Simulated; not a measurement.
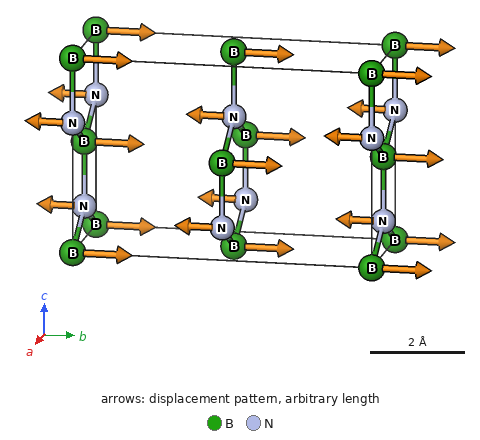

One vibrational mode of solid BN at the zone centre. Displacements are drawn as orange arrows; their common scale and sign are arbitrary. Style: ball-and-stick. Shown: the conventional cell (4 times the calculation's cell), slightly off an axis. Lengths and directions refer to the drawn axes.

Level of theory: DFT LDA, scalar-relativistic, plane waves, PAW. Set-up: plane-wave cutoff 420 eV; k-point mesh 12 × 12 × 12; occupations fixed; no spin polarisation.

Frequencies are those without the non-analytic (LO–TO) term.

### What mode is this, and where does it lie in the spectrum?

This is the B₂ mode at 763 cm⁻¹, the lowest optical level, infrared- and Raman-active by symmetry. The B sublattice moves against the N sublattice, along b; the B–N bond lengths don't change to first order, so for these it is a bending, tilting or sliding motion; the kinetic energy is shared as B 56 %, N 44 %. Its infrared intensity is 2 (D/Å)²/amu.

Cost: a run of the LDA phonon calculation behind this took 48 s (wall time) on one thread of AMD EPYC 9R45 (Zen 5), with a peak memory of 0.72 GiB. The host was shared, and the program was a development build.
